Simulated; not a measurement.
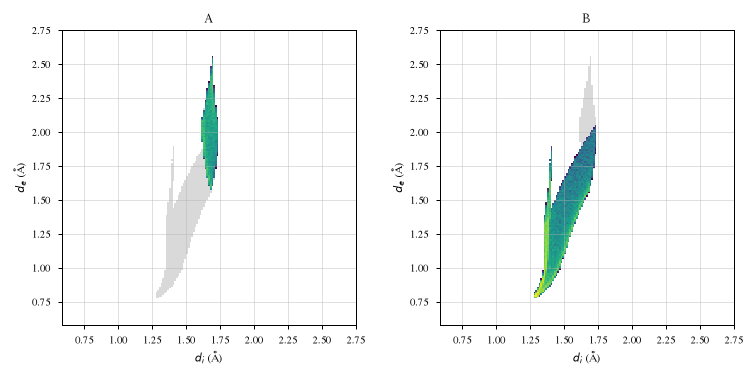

Fingerprint plots of the Hirshfeld surface computed for one CN$_{2}$ unit (covalently bonded non-metal atoms) in Li$_{2}$CN$_{2}$ (I4/mmm), each panel colouring one kind of contact over the whole plot in grey. The kinds are C···Li, N···Li, in shuffled order.

The surface is where the fragment's share of the procrystal density (the sum of the densities of spherically averaged neutral Hartree-Fock atoms) equals one half. d_i and d_e are the distances from the surface to the nearest nucleus inside and outside.

The cell is taken from a calculation's input that goes back to an entry of the Crystallography Open Database (an earlier step may have relaxed or displaced it).

```
Li C N
1.0
     3.68700    0.00000    0.00000
     0.00000    3.68700    0.00000
     0.00000    0.00000    8.66800
Li C N
4 2 4
Direct
  0.00000 0.50000 0.25000
  0.50000 0.00000 0.25000
  0.50000 0.00000 0.75000
  0.00000 0.50000 0.75000
  0.00000 0.00000 0.00000
  0.50000 0.50000 0.50000
  0.00000 0.00000 0.14190
  0.50000 0.50000 0.35810
  0.50000 0.50000 0.64190
  0.00000 0.00000 0.85810
```

> Which panel shows which contact, and what share of the surface does each take?

A: C···Li, 24 % of the area, smallest d_i + d_e about 3.3 Å. B: N···Li, 74 % of the area, smallest d_i + d_e about 2.1 Å.

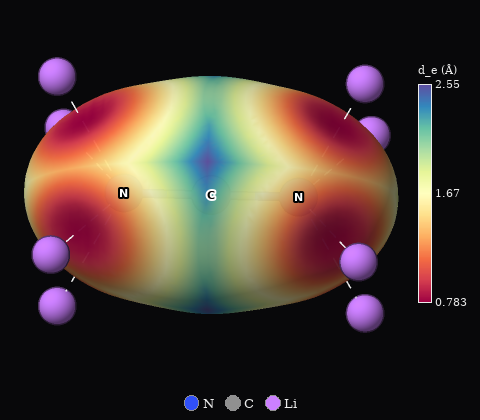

Hirshfeld surface computed for one CN$_{2}$ unit (covalently bonded non-metal atoms) in Li₂CN₂ in space group I4/mmm, coloured by d_e. Dashed lines lead to the closest neighbours outside.

The LDA single point behind this (5 atoms in its input) took 2.9 s of wall time on one thread (processor not recorded). The program was a development build.
